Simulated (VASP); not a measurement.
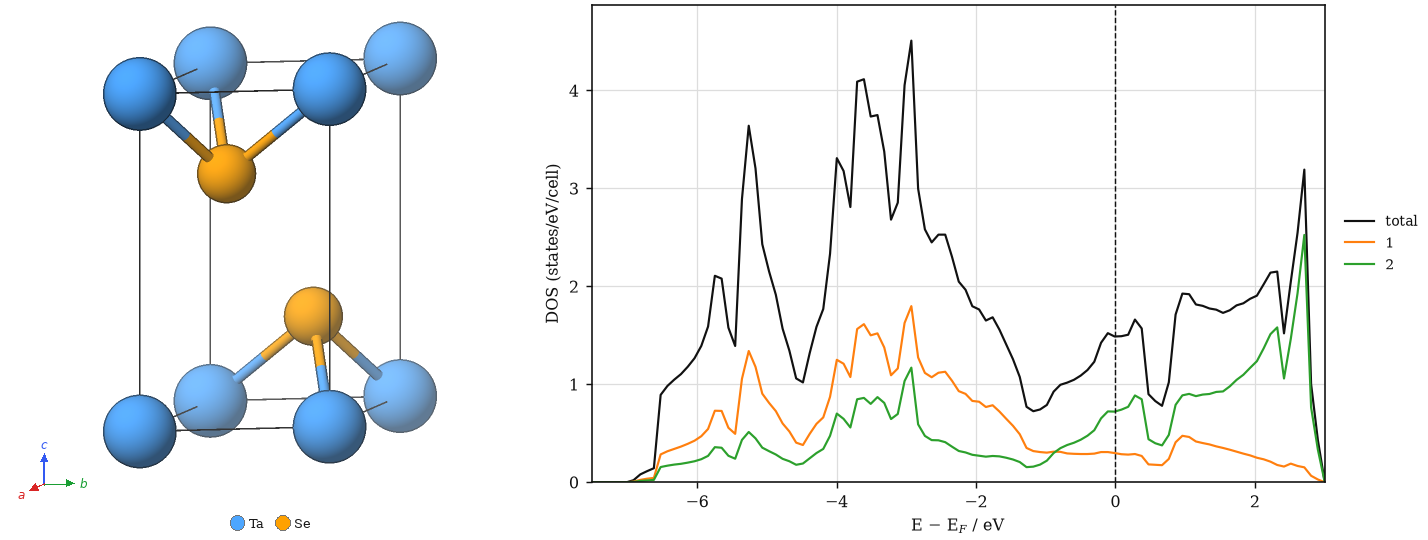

Density of states, beside the structure. Energies are counted from the Fermi level. The partial curves are projected inside the PAW spheres; the rest of the total lies in parts that aren't drawn and between the spheres.

System: CdI2-type TaSe₂, space group P-3m1 (No. 164), 3 atoms in the cell; a = 3.440 Å, c = 6.146 Å (hexagonal axes).

Level of theory: PBE with D3(BJ) dispersion, VASP PAW PBE potentials, release 64 (Ta_pv, Se), no spin polarisation, no spin-orbit coupling, 15×15×8 k mesh in the self-consistent step, 520 eV cutoff, Gaussian smearing of 0.1 eV; code VASP.

Assign each number in the legend. The candidates: Se, Ta.

1 is Se; 2 is Ta.

What is the density of states at the Fermi level?

It is a metal. The density of states at the Fermi level is about 1.5 per eV and cell (mean within 0.25 eV), or 0.5 per atom.

The density of states was taken on a 23×23×12 mesh with the tetrahedron method. An odd number of electrons without spin polarisation forces a metal. Spin-orbit coupling is left out, which matters for Ta and Se. The cell was derived from a database entry in an earlier step, so it needn't be the measured one.

The VASP run behind this (3 atoms in its input) took 4.4 min of wall time on one MPI rank of Intel Xeon 6975P-C (Granite Rapids). Launch command: `mpirun -np 1 vasp_std > vasp.out`. The host was shared with other jobs, which can slow a run.
